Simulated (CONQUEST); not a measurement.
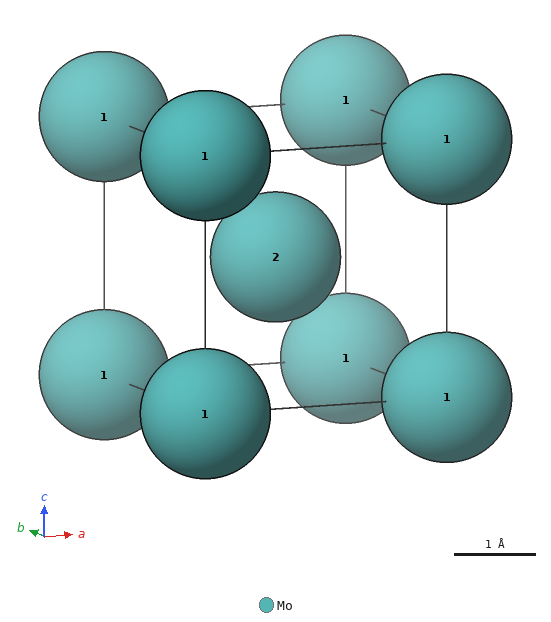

The input geometry (spheres-only view of the cell of the calculation, seen slightly off an axis; atoms are numbered from 1 in the order of the input). An atom can appear more than once, as a periodic image.

**Single-point calculation at one volume of an equation of state, with input and output: Mo**

System: Mo (2 atoms in the cell).
Method: Kohn-Sham DFT of a periodic cell, PBEsol, PseudoDojo NC PBEsol, no spin polarisation (CONQUEST 1.3).

The structure derives from a Materials Project entry. It belongs to a series of runs on one base structure; here: volume scaled by 1.06.

## Log
```
Simulation cell dimensions:     6.1033 a0 x     6.1033 a0 x     6.1033 a0

      Atomic coordinates (a0)
         Atom         X         Y         Z  Species
            1    0.0000    0.0000    0.0000        1
            2    3.0517    3.0517    3.0517        1

         Monkhorst-Pack mesh:   8 x   8 x   8 gamma-centred
        This calculation includes non-local pseudopotentials,
         with a maximum core radius of      7.91802317

    Job title: Mo
    Job to be run: static calculation

    Ground state search:
      Support functions represented with PAO basis
      1:1 PAO to SF mapping
      Non-spin-polarised electrons
      Solving for the K matrix using diagonalisation
      Using Fermi-Dirac smearing

    Integration grid size:     32 x   32 x   32

    Integration grid spacing:  0.191 a0 x 0.191 a0 x 0.191 a0

    Number of species:  1
    --------------------------------------------------------
    |   #  mass (au)  Charge (e)  SF Rad (a0)  NSF  Label  |
    --------------------------------------------------------
    |   1     95.940      14.000        8.201   19  Mo     |
    --------------------------------------------------------
          SCF tolerance:                 0.00000100
          SCF iterations:               100

    LibXC version:  6. 2. 2
    Using the GGA functional Perdew, Burke & Ernzerhof SOL
    Using the GGA functional Perdew, Burke & Ernzerhof SOL

           radial cut-off to be used is taken to be max PAO cut-off radius for this species:    7.918023

           greatest ang. mom. for making density from PAOs:  2
    Minimum blocs/proc is      512. Maximum blocs/proc is      512
    set_atom_dens: In set_atomic_density, electrons :      28.000000000000
 matrix_size & matrix_size_padH =           38          38

    Screened ion int: energy:    -111.551636927849 Ha

    new_SC_potl: Starting.  Tolerance:  0.10000E-05

    PulayMixSC: Starting Pulay mixing, A_up =  0.500 A_dn =  0.500
    PulayMixSC: Spin non-polarised calculation.
          Harris-Foulkes Energy            :      -140.584243855833961 Ha
          GroundState Energy (E-(1/2)TS)   :      -140.584423939793936 Ha
          Free Energy (E-TS)               :      -140.584604023753911 Ha
          DFT Total Energy                 :      -140.464144699379318 Ha
          Total number of electrons        :        27.999999999999396
    PulayMixSC: Pulay iteration     1 residual:              0.64991E-02
          Harris-Foulkes Energy            :      -140.517722143995201 Ha
          GroundState Energy (E-(1/2)TS)   :      -140.517999344250768 Ha
          Free Energy (E-TS)               :      -140.518276544506335 Ha
          DFT Total Energy                 :      -140.515864008581929 Ha
          Total number of electrons        :        28.000009346649019
    PulayMixSC: Pulay iteration     2 residual:              0.15685E-02
          Harris-Foulkes Energy            :      -140.516572916279785 Ha
          GroundState Energy (E-(1/2)TS)   :      -140.516850414314519 Ha
          Free Energy (E-TS)               :      -140.517127912349252 Ha
          DFT Total Energy                 :      -140.516477272299255 Ha
          Total number of electrons        :        28.000015980154743
    PulayMixSC: Pulay iteration     3 residual:              0.59114E-03
          Harris-Foulkes Energy            :      -140.516485285293783 Ha
          GroundState Energy (E-(1/2)TS)   :      -140.516763718487653 Ha
          Free Energy (E-TS)               :      -140.517042151681522 Ha
          DFT Total Energy                 :      -140.516483060950520 Ha
          Total number of electrons        :        28.000020391534726
    PulayMixSC: Pulay iteration     4 residual:              0.25489E-04
          Harris-Foulkes Energy            :      -140.516484575053056 Ha
          GroundState Energy (E-(1/2)TS)   :      -140.516762939617223 Ha
          Free Energy (E-TS)               :      -140.517041304181419 Ha
          DFT Total Energy                 :      -140.516484513007725 Ha
          Total number of electrons        :        28.000020161068704
    PulayMixSC: Pulay iteration     5 residual:              0.55520E-05
          Harris-Foulkes Energy            :      -140.516484297767875 Ha
          GroundState Energy (E-(1/2)TS)   :      -140.516762692790394 Ha
          Free Energy (E-TS)               :      -140.517041087812942 Ha
          DFT Total Energy                 :      -140.516484297010663 Ha
          Total number of electrons        :        28.000021285005147
    PulayMixSC: Pulay iteration     6 residual:              0.52583E-06
    PulayMixSC: Reached SCF tolerance of  0.52583E-06 after      6 iterations
      | Number of electrons      =        28.000021
      |* band energy as 2Tr[K.H] =       -31.708942614751756 Ha
      |  screened ion-ion energy =      -111.551636927848563 Ha
      |  Ha correction           =         1.941380771173342 Ha
      |  XC correction           =         0.802700071446137 Ha
      | GS Energy as E-(1/2)TS   =      -140.516762692790394 Ha
      | Free Energy as E-TS      =      -140.517041087812942 Ha
      |* Harris-Foulkes energy   =      -140.516484297767875 Ha
      |* DFT total energy        =      -140.516484297010663 Ha
      |  estimated accuracy      =        -0.000000000757211 Ha

    force: Forces on atoms (Ha/a0)
    force:  Atom   X              Y              Z
    force:     1   0.0000000000  -0.0000000000   0.0000000000
    force:     2  -0.0000000000   0.0000000000   0.0000000000

    force: Maximum force :        0.00000000(Ha/a0) on atom         1 in z direction
    force: Force Residual:        0.00000000 Ha/a0
    force: Total stress:         19.83351184     0.00000000     0.00000000 GPa
                             0.00000000    19.83351184     0.00000000
                             0.00000000     0.00000000    19.83351184
    force: Average pressure:    -19.83351184 GPa

    force: Finished force
    get_E_and_F: Change in energy during last step of electronic optimisation:  0.27729E-06

    BIBLIOGRAPHY: Please consider citing the following references in the conquest.bib file

    CONQUEST:         Bowler2002pt, Miyazaki2004, Nakata2020
    Basis:            Bowler2019
    DM:               Bowler:2006xr
    Pseudopotentials: Hamann2013, Bowler2019
    XC references from LibXC:
```

## File coords.dat
```
    6.1033313711     0.0000000000     0.0000000000
    0.0000000000     6.1033313711     0.0000000000
    0.0000000000     0.0000000000     6.1033313711
2
  0.0000000000   0.0000000000   0.0000000000 1 T T T
  0.5000000000   0.5000000000   0.5000000000 1 T T T
```

This output came from the following input.

## Input
```
IO.Title Mo
IO.Coordinates coords.dat
IO.FractionalAtomicCoords T
IO.Iprint 2
IO.Iprint_init 1
General.NumberOfSpecies 1
General.PseudopotentialType hamann
AtomMove.TypeOfRun static
AtomMove.FullStress T
Grid.PointsAlongX 32
Grid.PointsAlongY 32
Grid.PointsAlongZ 32
DM.SolutionMethod diagon
Diag.MPMesh T
Diag.GammaCentred T
Diag.MPMeshX 8
Diag.MPMeshY 8
Diag.MPMeshZ 8
Diag.kT 0.00183747
minE.SCTolerance 1e-6
SC.MaxIters 100
IO.AtomChargeOutput T
%block ChemicalSpeciesLabel
1 95.940 Mo
%endblock
```

Launched with:
```bash
OMP_NUM_THREADS=1 Conquest
```

## Results in brief

- outcome: converged
- space group (tolerance 0.01 Å): Im-3m (229)
- electrons treated: 28
- free energy: −3823.6635 eV
- gap on the k-point mesh: none (metallic)
- pressure: −19.83 GPa
- largest force (length of the vector): under 0.001 eV/Å
- hardware: 1 thread of Intel Xeon (Granite Rapids), 64 GiB of memory available, shared host
- wall time: 69 s
- peak memory: 0.52 GiB

## Notes

The cell is under a tension of 19.8 GPa at this level, so it is not at its volume of zero pressure.
